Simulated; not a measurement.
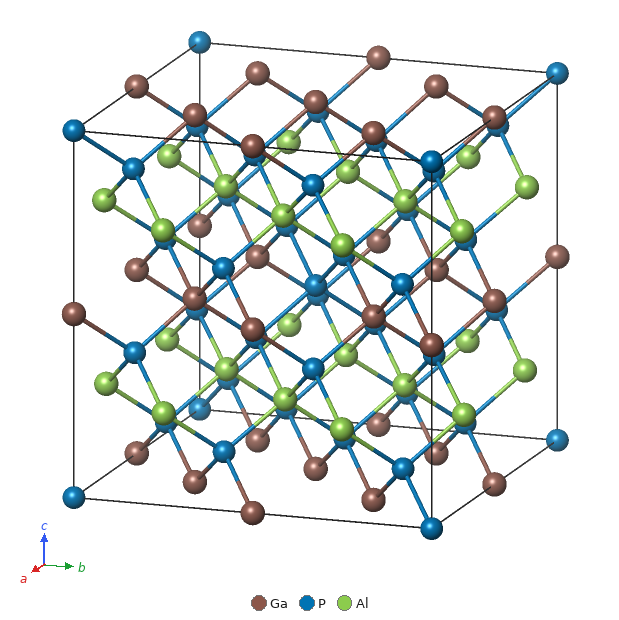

The figure gives a ball-and-stick picture of the atoms, viewed slightly off an axis. Lines trace the edges of the drawn cell (a repeat of the simulation cell).

Cell: a = 11.02 Å, b = 11.02 Å, c = 11.00 Å, α = 90.00°, β = 90.00°, γ = 90.00°.

A stick is drawn for Al–P up to 2.96 Å, Ga–P up to 2.98 Å, P–P up to 2.48 Å (cut-off distances).

The composition is Al8Ga7P17.

### What is the coordination of Al?

Four P in a tetrahedral arrangement at about 2.4 Å.

### What is Ga bonded to?

Four P in a tetrahedral arrangement at about 2.4 Å.

### Describe the bonded network.

The bonds build a three-dimensional framework.

The structure was taken from a structure listed in the Materials Project, repeated into a supercell with a point defect put in. The atoms were relaxed in a fixed cell with the program, DFT PBE, scalar-relativistic, plane waves, PAW.

Timing: the PBE relaxation behind this (32 atoms in its input) took 48 s of wall time on 4 threads of AMD EPYC 9R45 (Zen 5), with a peak memory of 2.2 GiB. The host was shared with other jobs. The program was a development build.
